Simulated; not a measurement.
## Energy of VSb2 along an even scaling of the cell

System: VSb2 (I4/mcm, 6 atoms in the cell).
Method: Kohn-Sham DFT of a periodic cell, PBE, built-in PAW, spin-polarised.

The 6 runs differ only in the geometry, by an even scaling of the cell at fixed fractional positions. The structure derives from an entry of the Crystallography Open Database.

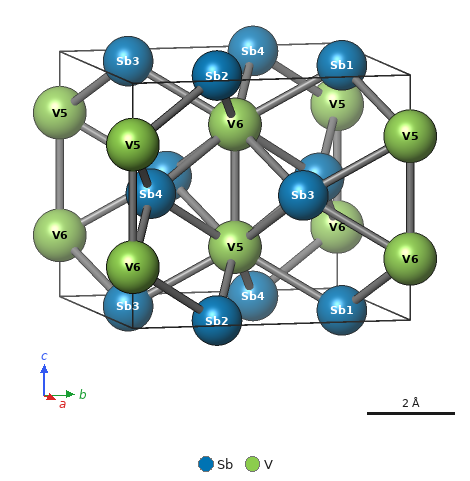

Figure 1. The structure of run 4 (ball-and-stick view of the cell 2 times as large as that of the calculation, set on its symmetry axes, seen slightly off an axis; atoms are numbered from 1 in the order of the input).

## Input of run 4
```yaml
crystal:
  lattice:
    - [-3.298601957, 3.298601957, 2.8369647824]
    - [3.298601957, -3.298601957, 2.8369647824]
    - [3.298601957, 3.298601957, -2.8369647824]
  atoms:
    - { symbol: Sb, position: [0.84432, 0.65568, 0.5] }
    - { symbol: Sb, position: [0.34432, 0.84432, 0.18864] }
    - { symbol: Sb, position: [0.15568, 0.34432, 0.5] }
    - { symbol: Sb, position: [0.65568, 0.15568, 0.81136] }
    - { symbol: V, position: [0.75, 0.75, 0.0], spin: 2.0 }
    - { symbol: V, position: [0.25, 0.25, 0.0], spin: 2.0 }
hamiltonian:
  xc: pbe
  pseudopotentials: { kind: paw }
magnetization:
  spin_polarized: true
kpoints:
  mp_grid: { grid: [6, 6, 6] }
scf:
  occupations: { method: fermi_dirac, width: 0.05 }
output:
  forces: true
  stress: true
  eigenvalues: true
```

Command:
```bash
dft run input.yaml --threads 2 --pin off --max-ram 5120MiB --backend cpu --events-out ev --progress --plain --runs-dir out
```

Lattice vectors (Å) and fractional positions of run 4:
```
  -3.298602    3.298602    2.836965
   3.298602   -3.298602    2.836965
   3.298602    3.298602   -2.836965
Sb  0.844320  0.655680  0.500000
Sb  0.344320  0.844320  0.188640
Sb  0.155680  0.344320  0.500000
Sb  0.655680  0.155680  0.811360
V   0.750000  0.750000  0.000000
V   0.250000  0.250000  0.000000
```

Run 2 differs from it as follows:
```diff
-    - [-3.298601957, 3.298601957, 2.8369647824]
-    - [3.298601957, -3.298601957, 2.8369647824]
-    - [3.298601957, 3.298601957, -2.8369647824]
+    - [-3.2549067199, 3.2549067199, 2.799384665]
+    - [3.2549067199, -3.2549067199, 2.799384665]
+    - [3.2549067199, 3.2549067199, -2.799384665]
```

## Results, with one run withheld

```csv
run,volume per atom (Å³),"free energy per atom, from the lowest run given (meV)",pressure (GPa)
1,19.368,16.46,5.73
2,19.772,?,?
3,20.175,0.00,0.98
4,20.579,0.08,−1.00
5,20.982,4.88,−2.77
6,21.386,13.86,−4.34
```

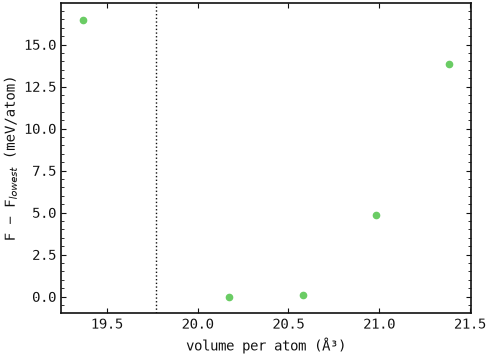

Figure 2. Free energy per atom of the runs given; the dotted line marks run 2.

Fit the runs given and predict run 2.

A cubic polynomial in V^(−2/3) (the Birch–Murnaghan form), fitted to the 5 runs given, misses them by under 0.01 meV per atom. With x = V^(−2/3) − 0.13360 Å⁻², it reads F = −0.40195 − 766.76 x + 7.9444e+05 x² + 3.2407e+06 x³ (meV per atom). At run 2 it gives 5.22 meV per atom, and the run itself gives 5.25. The slope of the fit gives a pressure −dF/dV of 3.22 GPa there, and the run prints 3.22 GPa. The fit has its minimum at 20.368 Å³ per atom, where V d²F/dV² gives 100 GPa. Cell shape and fractional positions are held, so this is the stiffness under even scaling; the relaxed bulk modulus wasn't computed.

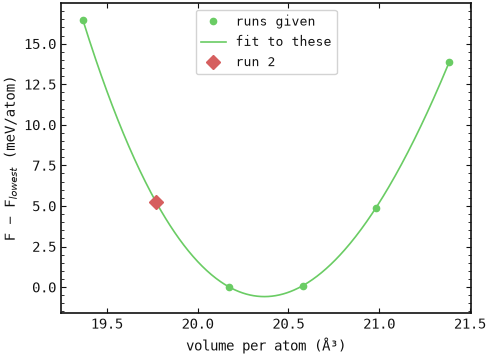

Figure 3. The fit and the withheld run.

## Output, shortened to warnings, some set-up lines, iterations and results (run 2)
```
WARN: the starting moments were not kept: the SCF closed with an absolute magnetisation of 1.0e-4 μB, where they sum to 4 μB in size (2 sites). That is at most 0.1 of that sum. Measured as dr2_m measures the in/out step, that magnetisation stands 3.2e-9 eV from none, at or under the dr2_threshold of 1.0e-7 eV: it is no larger than a step whose dr2_m would equal this threshold. The system may hold …
Basis set: ecut = 420 eV, 2257 PW (Γ), exchange–correlation on 80×80×80 points (8 copies of the dense FFT grid, shifted against one another)
Symmetry: 16 space group operations
k-points: 30 of 216
Initial density: superposition of atomic densities (chi_scale 0.1, normalization cell)
[...]
SCF iter   1: F=—  HF=-31763.238622 eV  |F-HF|=—  |Δ(HF+E_count)|=         —  Δρ=5.87e-2 (↑5.87e-2 ↓5.08e-2)  dr2=2.01e0  dr2_m=2.97e0  M=0.894 μB ∫|m|=1.206 μB  β_m=0.30  …
SCF iter   2: F=—  HF=-31762.873072 eV  |F-HF|=—  |Δ(HF+E_count)|=   3.66e-1  Δρ=4.01e-2 (↑3.54e-2 ↓4.01e-2)  dr2=1.92e0  dr2_m=1.36e0  M=0.956 μB ∫|m|=1.263 μB  β_m=0.63  …
SCF iter   3: F=—  HF=-31763.333861 eV  |F-HF|=—  |Δ(HF+E_count)|=   4.61e-1  Δρ=1.28e-2 (↑1.20e-2 ↓1.28e-2)  dr2=7.44e-1  dr2_m=1.13e-1  M=0.698 μB ∫|m|=0.926 μB  β_m=0.78  …
SCF iter   4: F=—  HF=-31762.948273 eV  |F-HF|=—  |Δ(HF+E_count)|=   3.86e-1  Δρ=5.04e-3 (↑5.04e-3 ↓2.41e-3)  dr2=4.59e-2  dr2_m=4.52e-3  M=0.404 μB ∫|m|=0.541 μB  β_m=0.88  …
SCF iter   5: F=—  HF=-31763.089310 eV  |F-HF|=—  |Δ(HF+E_count)|=   1.41e-1  Δρ=5.82e-3 (↑5.82e-3 ↓1.99e-3)  dr2=9.74e-2  dr2_m=4.66e-3  M=0.331 μB ∫|m|=0.435 μB  β_m=0.88  …
[... 8 lines ...]
SCF iter  14: F=—  HF=-31763.106334 eV  |F-HF|=—  |Δ(HF+E_count)|=   3.14e-7  Δρ=2.31e-6 (↑2.31e-6 ↓8.12e-7)  dr2=9.16e-9  dr2_m=1.80e-9  M=0.002 μB ∫|m|=0.002 μB  β_m=0.97  …
SCF iter  15: F=—  HF=-31763.106334 eV  |F-HF|=—  |Δ(HF+E_count)|=   7.92e-9  Δρ=1.58e-6 (↑4.66e-7 ↓1.58e-6)  dr2=2.99e-9  dr2_m=9.94e-10  M=0.001 μB ∫|m|=0.001 μB  β_m=0.85  …
SCF iter  16: F=—  HF=-31763.106334 eV  |F-HF|=—  |Δ(HF+E_count)|=   1.83e-9  Δρ=5.85e-7 (↑4.30e-7 ↓5.85e-7)  dr2=5.43e-11  dr2_m=2.74e-10  M=0.000 μB ∫|m|=0.001 μB  β_m=0.92 …
SCF iter  17: F=-31763.106334 eV  HF=-31763.106334 eV  |F-HF|=7.28e-12  |Δ(HF+E_count)|=  7.93e-10  Δρ=7.15e-8 (↑2.55e-8 ↓7.15e-8)  dr2=8.44e-12  dr2_m=1.65e-12  M=0.000 μB …
SCF 1 converged in 17 iterations: F = -31763.106334 eV  dr2 = 8.44e-12
WARN: the starting moments were not kept: the SCF closed with an absolute magnetisation of 1.0e-4 μB, where they sum to 4 μB in size (2 sites). That is at most 0.1 of that sum. Measured as dr2_m measures the in/out step, that magnetisation stands 3.2e-9 eV from none, at or under the dr2_threshold …
SCF converged after 17 iterations
Magnetization: 0.0001 μB (43.0000 up, 43.0000 down)
Absolute magnetization: 0.0001 μB (∫|ρ↑−ρ↓|, with the PAW one-centre terms)
Spin contamination: 0.0000 ħ² per cell (⟨S²⟩ above its minimum at these occupations)
Per-site moments (μB) at R_I (Å): [(-1.525654847170531e-6, 1.1674809090085358), (-1.5256548472086234e-6, 1.1674809090085358), (-1.5256548471729267e-6, 1.167480909008536), (-1.5256548472976502e-6, 1.1674809090085358), (4.25353694163797e-5, 1.1547461743125), (4.2535369416230264e-5, 1.1547461743125)]
Free energy (F): -31763.106334 eV
Harris-Foulkes:  -31763.106334 eV  (|F-HF|=7.28e-12)
Internal energy: -31763.065788 eV  (E = F + TS)
E sigma→0 (E₀):  -31763.086061 eV
Entropy (-TS):   -0.040546 eV (-6.758 meV/atom)
Fermi energy:    15.114953 eV
--- Per-component energies (eV) ---
  E_band       = -729.292355
  E_kinetic    = 1509.566391
  E_local      = -7223.063734  (includes V_loc(G=0)·N_el)
  E_nonlocal   = 1366.555606
[...]
```

Run times: 6 timed runs behind this (PBE single point; inputs of 6 atoms) took 20 to 33 s of wall time each (median 25 s), on 2 threads of Arm Neoverse V1. The hosts were shared, so the times are rough. The program was a development build.
